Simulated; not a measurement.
A series of calculations on NbAs$_{2}$

### Relaxation

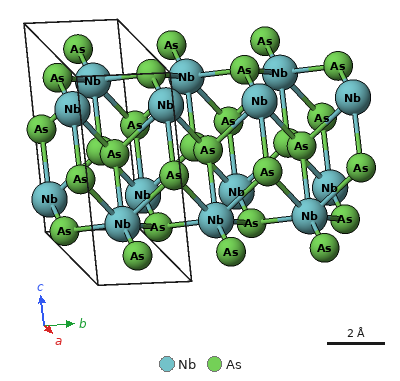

Starting structure of a crystal of NbAs2 (set up in C2/m). A ball-and-stick model of the conventional cell (2 times the calculation's cell), repeated 1 × 3 × 1 with one cell outlined, seen slightly off an axis. Lengths and directions refer to the drawn axes.

These are results of DFT PBEsol, scalar-relativistic, plane waves, PAW, not measurements.

Input
```yaml
crystal:
  lattice:
    - [4.684, -1.698, 0.0]
    - [4.684, 1.698, 0.0]
    - [-3.83093, 0.0, 6.79326]
  atoms:
    - { symbol: Nb, position: [0.1574, 0.1574, 0.1965] }
    - { symbol: Nb, position: [0.8426, 0.8426, 0.8035] }
    - { symbol: As, position: [0.4059, 0.4059, 0.1084] }
    - { symbol: As, position: [0.5941, 0.5941, 0.8916] }
    - { symbol: As, position: [0.86, 0.86, 0.472] }
    - { symbol: As, position: [0.14, 0.14, 0.528] }
basis:
  ecutwfc: 420
kpoints:
  mp_grid: { grid: [12, 12, 6] }
hamiltonian:
  xc: pbesol
scf:
  occupations: { method: gaussian, width: 0.1 }
output:
  forces: true
  stress: true
  eigenvalues: true
  write_density: true
  write_potential: true
  elf: true
  volumetric_format: npy
relax:
  adjacent_minimum: "off"
  f_tol: 0.005
  max_steps: 80
  cell: { stress_tol: 0.05 }
```

Run as
```bash
dft run input.yaml --threads 1 --pin off --max-ram 2560MiB --backend cpu --events-out ev --progress --plain --runs-dir out
```

Predict the outcome.

Answer. After 3 accepted moves (5 points after the start) the energy has fallen by 2.9 meV per atom. Largest force component: 0.19 eV/Å at the start, 0.0011 eV/Å at the end. Pressure: −2.37 GPa at the start and 0.00 GPa at the end. The line search rejected the trial step at point 1 of the run, counted from 0. The SCF was repeated once at an unchanged geometry on a basis and grid sized afresh for the cell, which shifted the energy by less than 0.05 meV per atom at most. The largest moves relative to the cell, 0.010 Å, are those of As5 and As6. As6 goes along [3 0 1]. Largest moves by element: As 0.010 Å, Nb 0.006 Å. The volume changes by −1.7 %, with a 9.368 → 9.333 Å (−0.4 %), b 3.396 → 3.361 Å (−1.0 %), c 7.799 → 7.773 Å (−0.3 %). Some distances before and after: Nb1–Nb2 3.035 → 3.014 Å, Nb1–As4 2.739 → 2.720 Å, Nb1–As5 2.664 → 2.648 Å, Nb1–As3 2.732 → 2.717 Å. The space group stays C2/m (No. 12).

The end point in the same view:

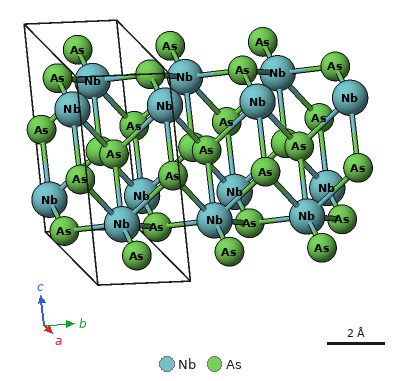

### Relaxation

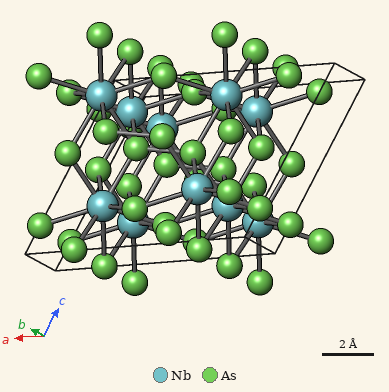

A crystal of NbAs2 (built on the database_12 type), before the relaxation. Style: ball-and-stick. Shown: the conventional cell (2 times the calculation's cell), repeated 1 × 2 × 1 with one cell outlined, from a free direction. Lengths and directions refer to the drawn axes.

Case: structure reported for this formula (C2/m, No. 12).

The calculation used DFT PBE, scalar-relativistic, plane waves, PAW.

The input:
```yaml
crystal:
  lattice:
    - [4.684, -1.698, 0.0]
    - [4.684, 1.698, 0.0]
    - [-3.83093, 0.0, 6.79326]
  atoms:
    - { symbol: Nb, position: [0.1574, 0.1574, 0.1965] }
    - { symbol: Nb, position: [0.8426, 0.8426, 0.8035] }
    - { symbol: As, position: [0.4059, 0.4059, 0.1084] }
    - { symbol: As, position: [0.5941, 0.5941, 0.8916] }
    - { symbol: As, position: [0.86, 0.86, 0.472] }
    - { symbol: As, position: [0.14, 0.14, 0.528] }
basis:
  ecutwfc: 420
kpoints:
  mp_grid: { grid: [12, 12, 6] }
hamiltonian:
  xc: pbe
scf:
  occupations: { method: gaussian, width: 0.1 }
output:
  forces: true
  stress: true
  eigenvalues: true
relax:
  adjacent_minimum: "off"
  f_tol: 0.01
  max_steps: 80
  cell: { stress_tol: 0.05 }
```

Run as
```bash
dft run input.yaml --threads 1 --pin off --max-ram 2560MiB --backend cpu --events-out ev --progress --plain --runs-dir out
```

Question: What does the optimiser find from here?

Answer: The energy falls by 3.5 meV per atom in 3 accepted moves (5 points after the start). Largest force component: 0.13 eV/Å at the start, 0.0023 eV/Å at the end. The pressure goes from 2.69 to 0.00 GPa. The line search rejected the trial step at point 1 of the run, counted from 0. The SCF was repeated once at an unchanged geometry on a basis and grid sized afresh for the cell, which shifted the energy by 0.1 meV per atom at most. The largest moves relative to the cell, 0.012 Å, are those of As5 and As6. As5 goes along [−3 0 −1]. By element the largest moves are As 0.012 Å, Nb 0.005 Å. Cell: a 9.368 → 9.435 Å (+0.7 %), b 3.396 → 3.411 Å (+0.4 %), c 7.799 → 7.868 Å (+0.9 %). Volume +2.1 %. Among the contacts that change: As5–As6 2.438 → 2.479 Å, Nb1–As3 2.732 → 2.755 Å, Nb1–As6 2.669 → 2.692 Å, Nb1–As3 (another image) 2.705 → 2.721 Å. The space group stays C2/m (No. 12). The run took 8.5 min on 1 thread of Arm Neoverse V1, on a shared host, peak memory 1.1 GiB.

Step by step:

```
step  E − E(0), meV/atom  largest force component, eV/Å  pressure, GPa  volume, Å³/atom                      note
   0                0.00                         0.1282           2.69           18.010                          
   1                1.68                         0.1447          -2.84           18.837                  rejected
   2               -3.30                         0.0891          -0.22           18.396                          
   3               -3.38                         0.0332          -0.07           18.400                          
   4               -3.46                         0.0023           0.00           18.380                          
   5               -3.53                         0.0023           0.00           18.380  same geometry, new basis
```

After the run, drawn alike:

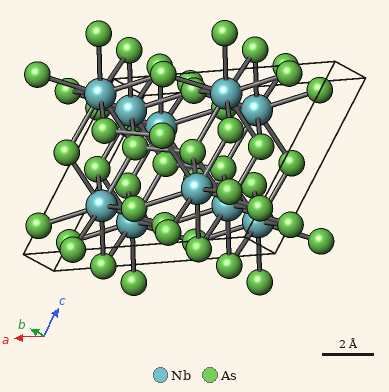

### A change

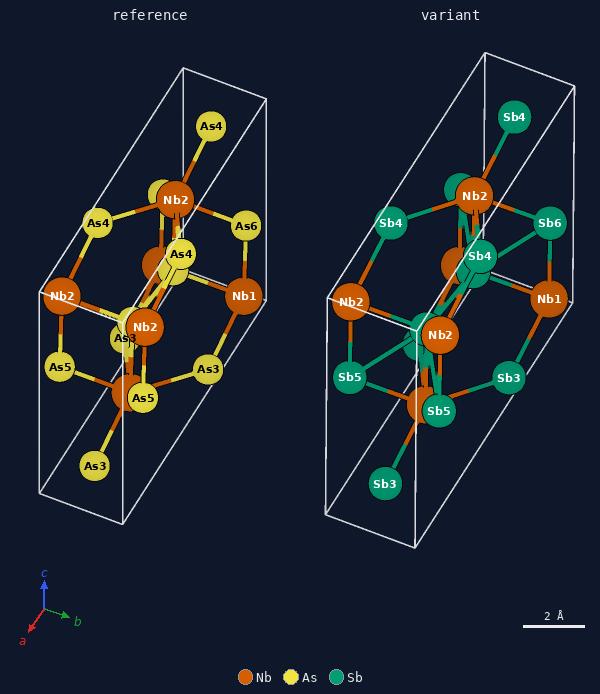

Left: a crystal of NbAs₂ (set up in C2/m). Right: the same structure after one change, at the same scale. A ball-and-stick model of the conventional cell (2 times the calculation's cell), seen from a free direction. Lengths and directions refer to the drawn axes.

Theory: DFT PBEsol, scalar-relativistic, plane waves, PAW. Settings: plane-wave cutoff 420 eV; occupations gaussian; smearing width 0.1 eV; no spin polarisation. The k-mesh is chosen for each cell (12×12×6, 10×10×6).

> What distinguishes the right structure from the left one?

Every arsenic atom is replaced by antimony, which gives NbSb2. Cell and atoms are relaxed again (to zero pressure within 0.1 GPa, forces under 0.01 eV/Å).

> And its effect?

The volume per atom goes from 17.71 to 22.17 Å³. The volume changes by +25.2 %, with a 9.333 → 10.228 Å (+9.6 %), b 3.361 → 3.615 Å (+7.6 %), c 7.773 → 8.310 Å (+6.9 %), β 119.4° → 120.0°. The space group stays C2/m (No. 12).
